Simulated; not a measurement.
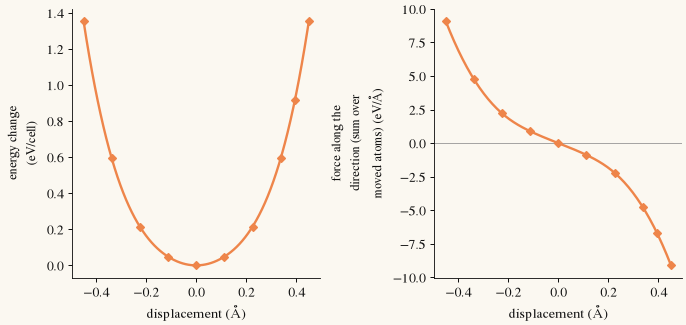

The figure shows the energy change and force along the direction (sum over moved atoms) against displacement for TaN, space group Fm-3m (No. 225).

Structure:
```xyz
8
Lattice="4.4173 0.0000 0.0000 0.0000 -4.4173 0.0000 0.0000 0.0000 -4.4173" Properties=species:S:1:pos:R:3 pbc="T T T"
Ta    2.2086    0.0000    0.0000
Ta    0.0000   -2.2086    0.0000
Ta    0.0000    0.0000   -2.2086
Ta    2.2086   -2.2086   -2.2086
N     0.0000    0.0000    0.0000
N     2.2086   -2.2086    0.0000
N     2.2086    0.0000   -2.2086
N     0.0000   -2.2086   -2.2086
```

Method: one atom of a crystal moved along a line, all else fixed, by plane-wave density functional theory with PAW datasets, free energies less that of the undisturbed cell; scalar-relativistic. Level: PBE, no spin polarisation.

wave cutoff 420 eV; k mesh 14×14×14; occupations Gaussian; smearing width 0.15 eV; k shift (0, 0, 0) (mesh steps); start relaxed; moved atom 5; direction (−1, 0, 0) (Cartesian unit vector).

The points at displacement −0.3375, −0.1125, 0.225 and 0.45 follow from computed ones by symmetry.

Q: Is the starting structure at a minimum along this coordinate?

A: Yes: the energy rises on both sides of the starting structure, which is therefore a minimum along this path.

Q: Read off the course of the force along the direction (sum over moved atoms).

A: It falls from 9.1 eV/Å at displacement −0.4500 Å to −9.1 eV/Å at 0.4500 Å, and changes sign near 0.00 Å.

Run times: 6 of the runs behind this (PBE single point; inputs of 8 atoms) took 8.5 to 31 s of wall time each (median 27 s), on one thread of AMD EPYC 9R45 (Zen 5). Launch command: `dft run input.yaml --threads 1 --pin off --max-ram 2560MiB --backend cpu --events-out ev --progress --plain --runs-dir out`. The hosts were shared, so the times are rough. The program was a development build.
